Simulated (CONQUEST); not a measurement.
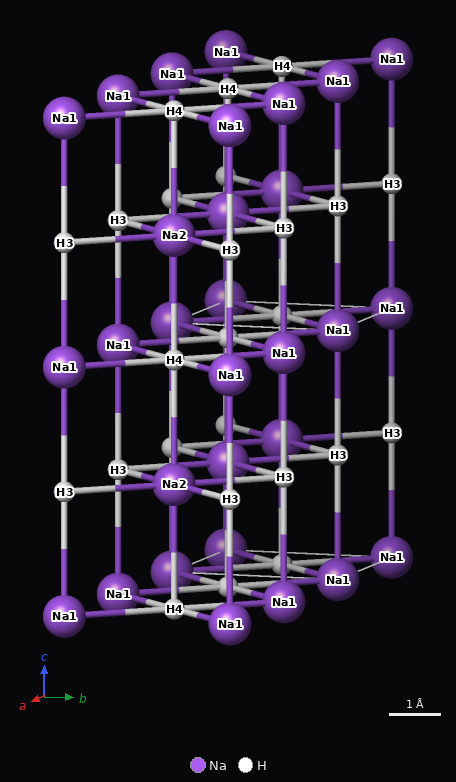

*The input geometry (ball-and-stick view of the cell of the calculation, repeated 3 × 1 × 2, seen slightly off an axis; atoms are numbered from 1 in the order of the input).*

Near neighbours in the crystal (not all of them lie inside the picture): Na has 6 H at 2.41 to 2.49 Å; H has 6 Na at 2.41 to 2.49 Å.

**Density-of-states run, with input and output: NaH (charge +1)**

NaH (Immm, 4 atoms in the cell, total charge +1), computed with Kohn-Sham DFT of a periodic cell, RPBE, PseudoDojo NC PBE, no spin polarisation (CONQUEST 1.3).

The structure derives from an entry of the Crystallography Open Database.

**The program's output**
```
Simulation cell dimensions:     6.3670 a0 x     6.5395 a0 x     9.4177 a0

      Atomic coordinates (a0)
         Atom         X         Y         Z  Species
            1    0.0000    0.0000    0.0000        1
            2    3.1835    3.2698    4.7089        1
            3    0.0000    0.0000    4.7089        2
            4    3.1835    3.2698    0.0000        2

         Monkhorst-Pack mesh:   8 x   8 x   6 gamma-centred
        This calculation includes non-local pseudopotentials,
         with a maximum core radius of     10.45701571

    Job title: NaH
    Job to be run: static calculation

    Ground state search:
      Support functions represented with PAO basis
      1:1 PAO to SF mapping
      Non-spin-polarised electrons
      Solving for the K matrix using diagonalisation
      Using Fermi-Dirac smearing

    Integration grid size:     32 x   36 x   48

    Integration grid spacing:  0.199 a0 x 0.182 a0 x 0.196 a0

    Number of species:  2
    --------------------------------------------------------
    |   #  mass (au)  Charge (e)  SF Rad (a0)  NSF  Label  |
    --------------------------------------------------------
    |   1     22.990       9.000       10.744    9  Na     |
    |   2      1.010       1.000        6.964    5  H      |
    --------------------------------------------------------
          SCF tolerance:                 0.00000100
          SCF iterations:               100

    The functional used will be GGA RPBE99

           radial cut-off to be used is taken to be max PAO cut-off radius for this species:   10.457016

           greatest ang. mom. for making density from PAOs:  1

           radial cut-off to be used is taken to be max PAO cut-off radius for this species:    6.727264

           greatest ang. mom. for making density from PAOs:  1
    Minimum blocs/proc is      864. Maximum blocs/proc is      864
    set_atom_dens: In set_atomic_density, electrons :      19.000000000000
 matrix_size & matrix_size_padH =           28          28

    Screened ion int: energy:     -74.591744409269 Ha

    new_SC_potl: Starting.  Tolerance:  0.10000E-05

    PulayMixSC: Starting Pulay mixing, A_up =  0.500 A_dn =  0.500
    PulayMixSC: Spin non-polarised calculation.
          Harris-Foulkes Energy            :       -92.402116983541262 Ha
          GroundState Energy (E-(1/2)TS)   :       -92.403803612967934 Ha
          Free Energy (E-TS)               :       -92.405490242394606 Ha
          DFT Total Energy                 :       -92.361415823978120 Ha
          Total number of electrons        :        19.000000000000469
    PulayMixSC: Pulay iteration     1 residual:              0.69277E-02
          Harris-Foulkes Energy            :       -92.374283942933431 Ha
          GroundState Energy (E-(1/2)TS)   :       -92.376035653014412 Ha
          Free Energy (E-TS)               :       -92.377787363095408 Ha
          DFT Total Energy                 :       -92.371700617800570 Ha
          Total number of electrons        :        19.000022389493687
    PulayMixSC: Pulay iteration     2 residual:              0.23736E-02
          Harris-Foulkes Energy            :       -92.372675962775162 Ha
          GroundState Energy (E-(1/2)TS)   :       -92.374479396300543 Ha
          Free Energy (E-TS)               :       -92.376282829825939 Ha
          DFT Total Energy                 :       -92.372974568992618 Ha
          Total number of electrons        :        19.000037822480095
    PulayMixSC: Pulay iteration     3 residual:              0.52286E-03
          Harris-Foulkes Energy            :       -92.372982687043304 Ha
          GroundState Energy (E-(1/2)TS)   :       -92.374795259527659 Ha
          Free Energy (E-TS)               :       -92.376607832012013 Ha
          DFT Total Energy                 :       -92.372978229444016 Ha
          Total number of electrons        :        19.000044989206213
    PulayMixSC: Pulay iteration     4 residual:              0.93785E-04
          Harris-Foulkes Energy            :       -92.372974045960547 Ha
          GroundState Energy (E-(1/2)TS)   :       -92.374789204052760 Ha
          Free Energy (E-TS)               :       -92.376604362144988 Ha
          DFT Total Energy                 :       -92.372975440222262 Ha
          Total number of electrons        :        19.000044305420843
    PulayMixSC: Pulay iteration     5 residual:              0.15562E-04
          Harris-Foulkes Energy            :       -92.372970969675777 Ha
          GroundState Energy (E-(1/2)TS)   :       -92.374788276639677 Ha
          Free Energy (E-TS)               :       -92.376605583603578 Ha
          DFT Total Energy                 :       -92.372970769119718 Ha
          Total number of electrons        :        19.000044086672908
    PulayMixSC: Pulay iteration     6 residual:              0.14118E-04
          Harris-Foulkes Energy            :       -92.372971847353583 Ha
          GroundState Energy (E-(1/2)TS)   :       -92.374788681335176 Ha
          Free Energy (E-TS)               :       -92.376605515316768 Ha
          DFT Total Energy                 :       -92.372971847096693 Ha
          Total number of electrons        :        19.000042861321713
    PulayMixSC: Pulay iteration     7 residual:              0.40756E-06
    PulayMixSC: Reached SCF tolerance of  0.40756E-06 after      7 iterations
      | Number of electrons      =        19.000043
      |* band energy as 2Tr[K.H] =       -19.747690456723422 Ha
      |  screened ion-ion energy =       -74.591744409269126 Ha
      |  Ha correction           =        -2.110200113718276 Ha
      |  XC correction           =         4.076661591269573 Ha
      | GS Energy as E-(1/2)TS   =       -92.374788681335176 Ha
      | Free Energy as E-TS      =       -92.376605515316768 Ha
      |* Harris-Foulkes energy   =       -92.372971847353583 Ha
      |* DFT total energy        =       -92.372971847096693 Ha
      |  estimated accuracy      =        -0.000000000256890 Ha
    get_E_and_F: Change in energy during last step of electronic optimisation: -0.87768E-06

    BIBLIOGRAPHY: Please consider citing the following references in the conquest.bib file

    CONQUEST:         Bowler2002pt, Miyazaki2004, Nakata2020
    Basis:            Bowler2019
    DM:               Bowler:2006xr
    Pseudopotentials: Hamann2013, Bowler2019
    XC functional:    Hammer1999

    Warnings written to file Conquest_warnings; please check
```

**File coords.dat**
```
    6.3669597454     0.0000000000     0.0000000000
    0.0000000000     6.5395427632     0.0000000000
    0.0000000000     0.0000000000     9.4177373804
4
  0.0000000000   0.0000000000   0.0000000000 1 T T T
  0.5000000000   0.5000000000   0.5000000000 1 T T T
  0.0000000000   0.0000000000   0.5000000000 2 T T T
  0.5000000000   0.5000000000   0.0000000000 2 T T T
```

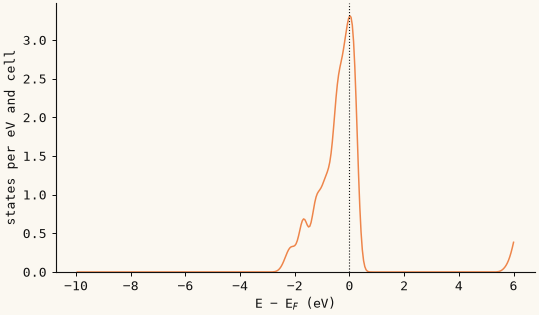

*Density of states from the levels on the mesh of the run, whose fine structure reflects that mesh, with energies from the Fermi level of the run.*

At the top of the window the curve may fall because the computed bands end.

This output came from the following input.

**Input file**
```
IO.Title NaH
IO.Coordinates coords.dat
IO.FractionalAtomicCoords T
IO.Iprint 2
IO.Iprint_init 1
General.NumberOfSpecies 2
General.PseudopotentialType hamann
General.FunctionalType 103
General.DifferentFunctional T
General.NetCharge -1
AtomMove.TypeOfRun static
AtomMove.FullStress T
Grid.GridCutoff 120
DM.SolutionMethod diagon
Diag.MPMesh T
Diag.GammaCentred T
Diag.MPMeshX 8
Diag.MPMeshY 8
Diag.MPMeshZ 6
Diag.kT 0.00367493
minE.SCTolerance 1e-6
SC.MaxIters 100
IO.AtomChargeOutput T
General.NeutralAtomProjector T
IO.writeDOS T
IO.write_proj_DOS T
%block ChemicalSpeciesLabel
1 22.990 Na
2 1.010 H
%endblock
```

Launched with:
```bash
Conquest, then PostProcessCQ with the Process lines added to Conquest_input
```

**Key numbers**

- outcome: converged
- space group (tolerance 0.01 Å): Immm (71)
- electrons treated: 19
- free energy: −2513.6955 eV
- Fermi energy of the self-consistent step: −8.719 eV
- gap on the k-point mesh: none (metallic)
- hardware: 1 thread of Intel Xeon (Sapphire Rapids), 16 GiB of memory available, shared host
- wall time: 54 s
- peak memory: 0.51 GiB

**Notes**

Settings noted for this run: General.NeutralAtomProjector set to T. The settings depart from the standard set-up of this series, which can bear on the numbers. Further notes kept with the run: read_and_write: Functional in input file differs to pseudopotential but proceeding: 103 101. Points of doubt noted for this run: potential of other functional.
